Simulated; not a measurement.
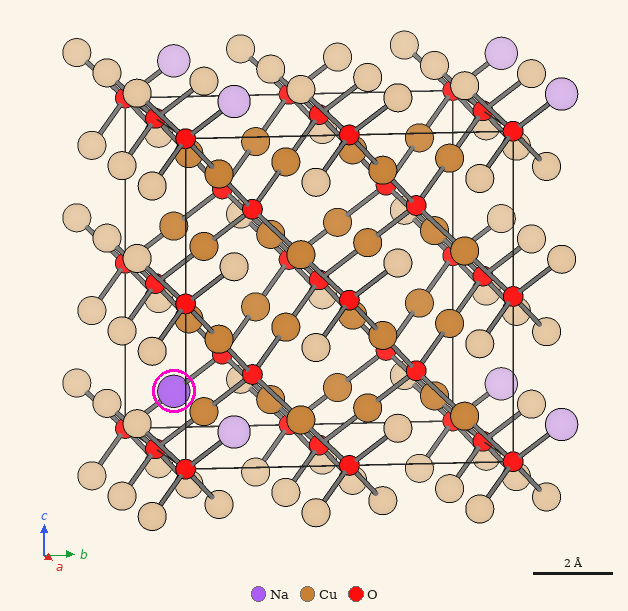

The figure gives a ball-and-stick picture of the atoms, viewed slightly off an axis. The wireframe shows the simulation cell. Neighbours across the faces are drawn wherever a bond reaches them, in fainter colours.

Lattice: a = 8.52 Å, b = 8.52 Å, c = 8.52 Å, α = 90.00°, β = 90.00°, γ = 90.00°.

The composition is NaCu₃₁O₁₆.

Q: To which lattice type does it belong?

A: Rhombohedral (trigonal R) lattice; the crystal system is trigonal.

Q: What element is marked by the ring, and how is it coordinated?

A: It is the only sodium atom in the cell, bonded to two O in a linear arrangement at about 1.8 Å.

Q: To which atoms is each Cu bonded?

A: Two O in a linear arrangement at about 1.8 Å.

Q: Is the bonded network molecular, chain-like, layered or three-dimensional?

A: The bonds build a three-dimensional framework.

Source of the structure: a structure as deposited in the Crystallography Open Database, repeated into a supercell with a point defect put in. Earlier steps of the study may have refined or changed the cell and positions. The program was used for an electronic-structure calculation on it.

At this level of theory the cell isn't at rest (compressed, at 4 GPa and force components up to 1.9 eV/Å), so its distances can differ from those at equilibrium, the more so the softer the solid.

Cost: a run of the calculation behind this (48 atoms in its input) needed 39 s on 4 threads of Arm Neoverse V2, with a peak memory of 4.1 GiB. Command: `dft run input.yaml --threads 4 --pin off --max-ram 8192MiB --backend cpu --events-out ev --progress --plain --runs-dir out`. The host was shared, and the program was a development build.
